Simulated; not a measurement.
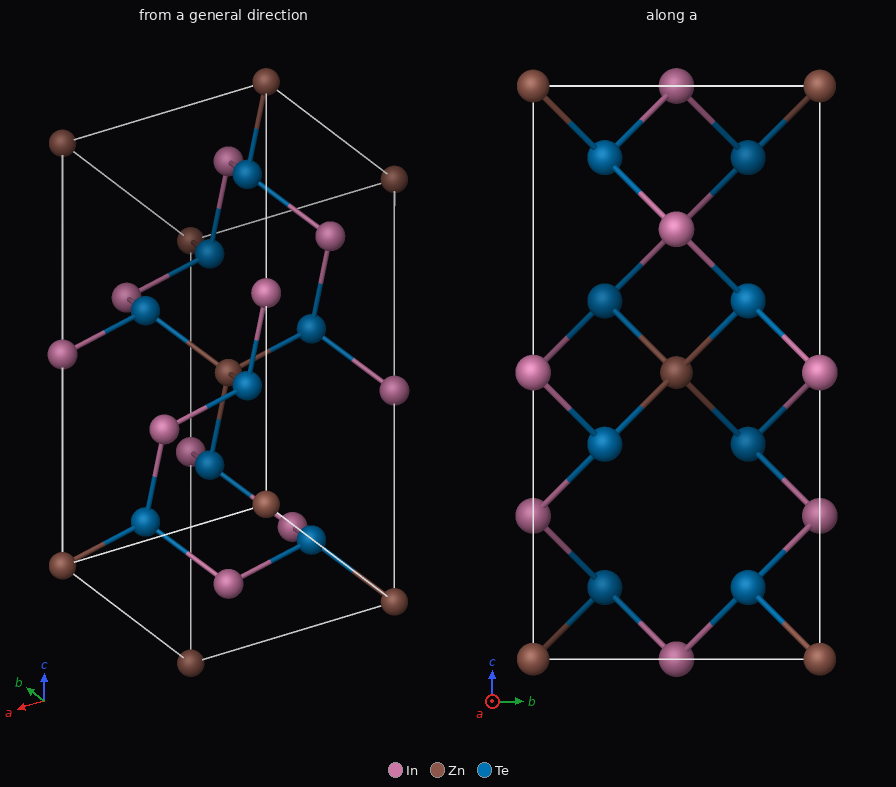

Structure drawing (ball-and-stick), viewed from a general direction and along the a axis. The box is the conventional unit cell; atoms on or close to its faces, edges and corners are drawn wherever they repeat.

Question: Determine the stoichiometry.

Answer: ZnIn₂Te₄. The cell holds 2 Zn, 4 In, 8 Te, counting shared atoms by their share.

Question: Identify the Bravais lattice.

Answer: Body-centred tetragonal.

Question: Which space group does it belong to?

Answer: I-4 (No. 82), with In on 2b, In on 2d, Zn on 2a and Te on 8g.

Question: To which atoms is each Te bonded?

Answer: Two In and one Zn in a trigonal pyramidal arrangement.

Question: What does the coordination shell of Zn look like?

Answer: Four Te in a tetrahedral arrangement.

Question: Describe the bonded network.

Answer: The bonds build a three-dimensional framework.

Provenance: a structure as deposited in the Crystallography Open Database, scaled to 104.7 % of the listed volume; not relaxed. It was the input of a calculation with the program.

At this level of theory the cell isn't at rest (compressed, at 5 GPa and force components up to 1.4 eV/Å), so its distances can differ from those at equilibrium, the more so the softer the solid.

The run behind this (7 atoms in its input) took 2.2 min on one thread (processor not recorded). The program was a development build.
